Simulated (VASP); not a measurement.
# MoN₂: 7 runs along one coordinate

System: MoN₂ (P4/mbm, 6 atoms in the cell).
Method: Kohn-Sham DFT of a periodic cell, PBEsol, VASP PAW PBE potentials, recommended, no spin polarisation (VASP 6.6.1).

The 7 runs differ only in the geometry, by an even scaling of the cell at fixed fractional positions. The structure derives from a Materials Project entry.

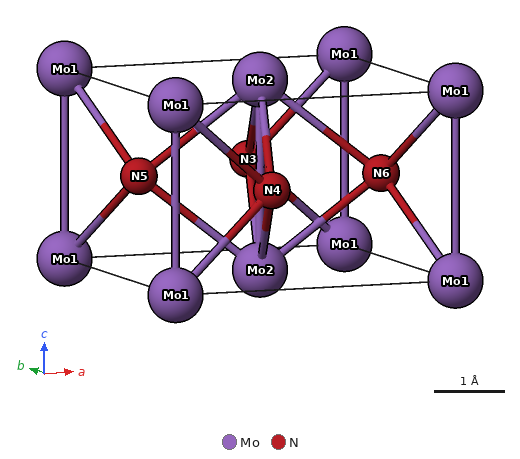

Figure 1. The structure of run 4 (ball-and-stick view of the cell of the calculation, seen slightly off an axis; atoms are numbered from 1 in the order of the input). An atom can appear more than once, as a periodic image.

### INCAR of run 4
```
PREC     = Accurate       # precision mode
ENCUT    = 520            # plane-wave cutoff, eV
EDIFF    = 1E-7           # SCF threshold, eV
ISMEAR   = -1             # smearing method
SIGMA    = 0.05           # smearing width, eV
LREAL    = F              # projectors in reciprocal space
LASPH    = T              # aspherical terms in the spheres
NELM     = 60             # most SCF steps
ALGO     = Normal         # electronic algorithm
ISIF     = 2              # what is computed and relaxed
LWAVE    = F              # write WAVECAR
LCHARG   = F              # write CHGCAR
GGA      = PS             # functional
NBANDS   = 33             # bands
KPAR     = 2
```

### KPOINTS of run 4
```
Automatic mesh
0
Gamma
  6 6 10
```

### POSCAR of run 4
```
MoN2
1.0
    4.3480530000      0.0000000000      0.0000000000
    0.0000000000      4.3480530000      0.0000000000
    0.0000000000      0.0000000000      2.7674600000
Mo N
2 4
Direct
    0.0000000000      0.0000000000      0.0000000000
    0.5000000000      0.5000000000      0.0000000000
    0.6116470000      0.8883530000      0.5000000000
    0.3883530000      0.1116470000      0.5000000000
    0.1116470000      0.6116470000      0.5000000000
    0.8883530000      0.3883530000      0.5000000000
```

Command:
```bash
cat potpaw_PBE.64/Mo_sv/POTCAR potpaw_PBE.64/N/POTCAR > POTCAR
mpirun -np 2 vasp_std > vasp.out
```

Run 2 differs from it as follows:
```diff
-    4.3480530000      0.0000000000      0.0000000000
-    0.0000000000      4.3480530000      0.0000000000
-    0.0000000000      0.0000000000      2.7674600000
+    4.2892883234      0.0000000000      0.0000000000
+    0.0000000000      4.2892883234      0.0000000000
+    0.0000000000      0.0000000000      2.7300573069
```

### Results, with one run withheld

| run | volume per atom (Å³) | free energy per atom, from the lowest run given (meV) | pressure (GPa) |
| --- | --- | --- | --- |
| 1 | 8.197 | 2.78 | 9.40 |
| 2 | 8.371 | ? | ? |
| 3 | 8.546 | 0.00 | −6.74 |
| 4 | 8.720 | 10.83 | −13.54 |
| 5 | 8.894 | 28.69 | −19.60 |
| 6 | 9.069 | 52.77 | −25.00 |
| 7 | 9.243 | 82.42 | −29.81 |

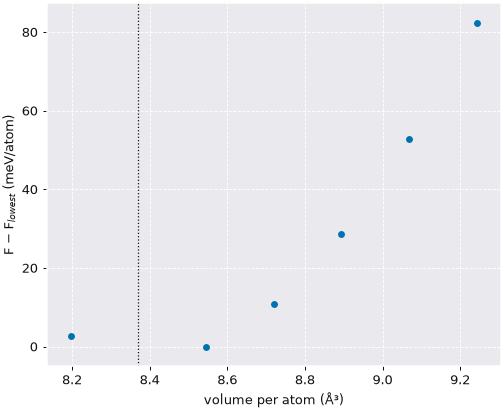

Figure 2. Free energy per atom of the runs given; the dotted line marks run 2.

Fit the runs given and predict run 2.

A cubic polynomial in V^(−2/3) (the Birch–Murnaghan form), fitted to the 6 runs given, misses them by at most 0.05 meV per atom. With x = V^(−2/3) − 0.23520 Å⁻², it reads F = 14.983 − 5236.6 x + 3.7626e+05 x² + 4.214e+05 x³ (meV per atom). At run 2 it gives −3.01 meV per atom, and the run itself gives −3.00. The slope of the fit gives a pressure −dF/dV of 1.14 GPa there, and the run prints 0.87 GPa. The two needn't agree exactly: the fit is approximate, and the printed stress carries an error of its own. The fit has its minimum at 8.396 Å³ per atom, where V d²F/dV² gives 383 GPa. Cell shape and fractional positions are held, so this is the stiffness under even scaling; the relaxed bulk modulus wasn't computed.

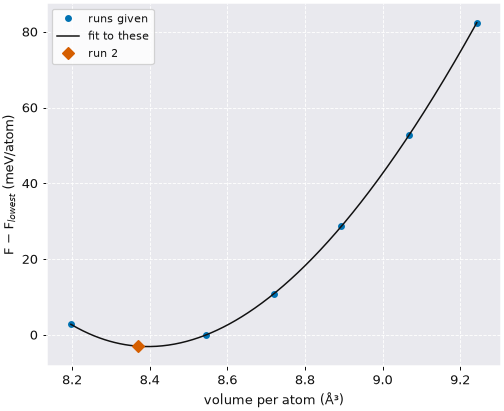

Figure 3. The fit and the withheld run.

### OSZICAR and lines of OUTCAR (run 2)
```
N       E                     dE             d eps       ncg     rms          rms(c)
DAV:   1     0.425101603968E+03    0.42510E+03   -0.27845E+04  3960   0.152E+03
DAV:   2    -0.463524357094E+02   -0.47145E+03   -0.44548E+03  4633   0.444E+02
DAV:   3    -0.662318654384E+02   -0.19879E+02   -0.19480E+02  4731   0.925E+01
DAV:   4    -0.664996401561E+02   -0.26777E+00   -0.26713E+00  4495   0.103E+01
DAV:   5    -0.665045782641E+02   -0.49381E-02   -0.49345E-02  4919   0.112E+00    0.450E+01
DAV:   6    -0.600788999834E+02    0.64257E+01   -0.31516E+01  4401   0.390E+01    0.113E+01
DAV:   7    -0.589813863701E+02    0.10975E+01   -0.58300E+00  4233   0.185E+01    0.115E+01
DAV:   8    -0.587797164463E+02    0.20167E+00   -0.71346E-01  4301   0.677E+00    0.102E+00
DAV:   9    -0.587706329976E+02    0.90834E-02   -0.29814E-02  4496   0.137E+00    0.273E-01
DAV:  10    -0.587697515074E+02    0.88149E-03   -0.55187E-03  4256   0.577E-01    0.170E-01
DAV:  11    -0.587696499246E+02    0.10158E-03   -0.54808E-04  4203   0.185E-01    0.282E-02
DAV:  12    -0.587696478996E+02    0.20251E-05   -0.25368E-05  4386   0.371E-02    0.179E-02
DAV:  13    -0.587696462023E+02    0.16972E-05   -0.48567E-06  4359   0.181E-02    0.130E-03
DAV:  14    -0.587696461999E+02    0.24484E-08   -0.26653E-07  3493   0.351E-03
   1 F= -.58769646E+02 E0= -.58760228E+02  d E =-.188370E-01
[... from OUTCAR:]
  free energy    TOTEN  =       -58.76964620 eV
  energy without entropy =      -58.75080918  energy(sigma->0) =      -58.76022769
 E-fermi :  12.6564     XC(G=0): -14.0928     alpha+bet :-19.3604
  free  energy   TOTEN  =       -58.7696461999 eV
  energy  without entropy=      -58.7508091753  energy(sigma->0) =      -58.76022769
```

Wall-clock times with 6 atoms in the input: PBEsol single point, 30 s; PBEsol equation of state (6 runs), 24 to 49 s each. They ran on 2 MPI ranks of Intel Xeon Platinum 8488C (Sapphire Rapids). The times give a sense of scale, and aren't a controlled comparison. The hosts were shared, so the times are rough.
